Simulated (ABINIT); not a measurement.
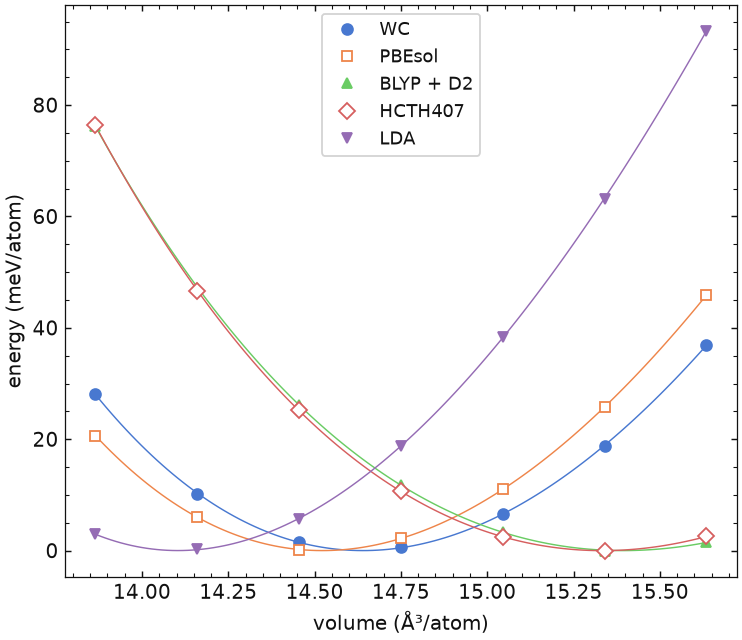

Plotted: energy against volume, with one curve for each functional, for Pd (space group Fm-3m).

Method: plane-wave DFT, no spin polarisation; energies at scaled volumes of the given cell, shape and fractions fixed, counted from the fit's minimum, third-order Birch-Murnaghan fit (ABINIT 10.8.3). All runs: no spin polarisation.

k mesh 12×12×12; occupations Fermi–Dirac; smearing width 0.05 eV.

Settings that differ: WC: wave cutoff 626 eV, potentials JTH-PAW-PBE-v2.0; PBEsol: wave cutoff 490 eV, potentials JTH-PAW-PBE-v2.0; BLYP + D2: wave cutoff 626 eV, potentials JTH-PAW-PBE-v2.0; HCTH407: wave cutoff 626 eV, potentials JTH-PAW-PBE-v2.0; LDA: wave cutoff 490 eV, potentials JTH-PAW-LDA-v2.0.

Tabulate the plotted points.

WC:
| volume (Å³/atom) | energy (meV/atom) |
| --- | --- |
| 13.865 | 28.06 |
| 14.160 | 10.17 |
| 14.455 | 1.52 |
| 14.750 | 0.61 |
| 15.045 | 6.60 |
| 15.340 | 18.79 |
| 15.635 | 36.97 |

PBEsol:
| volume (Å³/atom) | energy (meV/atom) |
| --- | --- |
| 13.865 | 20.61 |
| 14.160 | 6.03 |
| 14.455 | 0.11 |
| 14.750 | 2.20 |
| 15.045 | 11.11 |
| 15.340 | 25.73 |
| 15.635 | 45.93 |

BLYP + D2:
| volume (Å³/atom) | energy (meV/atom) |
| --- | --- |
| 13.865 | 76.24 |
| 14.160 | 47.19 |
| 14.455 | 26.20 |
| 14.750 | 11.84 |
| 15.045 | 3.31 |
| 15.340 | −0.06 |
| 15.635 | 1.52 |

HCTH407:
| volume (Å³/atom) | energy (meV/atom) |
| --- | --- |
| 13.865 | 76.40 |
| 14.160 | 46.59 |
| 14.455 | 25.17 |
| 14.750 | 10.72 |
| 15.045 | 2.52 |
| 15.340 | −0.14 |
| 15.635 | 2.61 |

LDA:
| volume (Å³/atom) | energy (meV/atom) |
| --- | --- |
| 13.865 | 2.91 |
| 14.160 | 0.20 |
| 14.455 | 5.71 |
| 14.750 | 18.81 |
| 15.045 | 38.33 |
| 15.340 | 63.21 |
| 15.635 | 93.34 |

Limits of the calculation: pressures at fixed basis lie under the slope of the energies; the cutoff is too low for a sound stress, which is left out (PBEsol, LDA).

Wall-clock times: HCTH407 equation of state, 2.1 min; PBEsol equation of state, 2.3 min; LDA equation of state, 2.5 min; WC equation of state, 2.8 min; BLYP+D2 equation of state, 3.8 min. They ran on one thread of Arm Neoverse V2 or Intel Xeon Platinum 8375C (Ice Lake). Launch command: `abinit run.abi > log 2>&1`. Each time covers all that its run computed. The hosts were shared with other jobs.
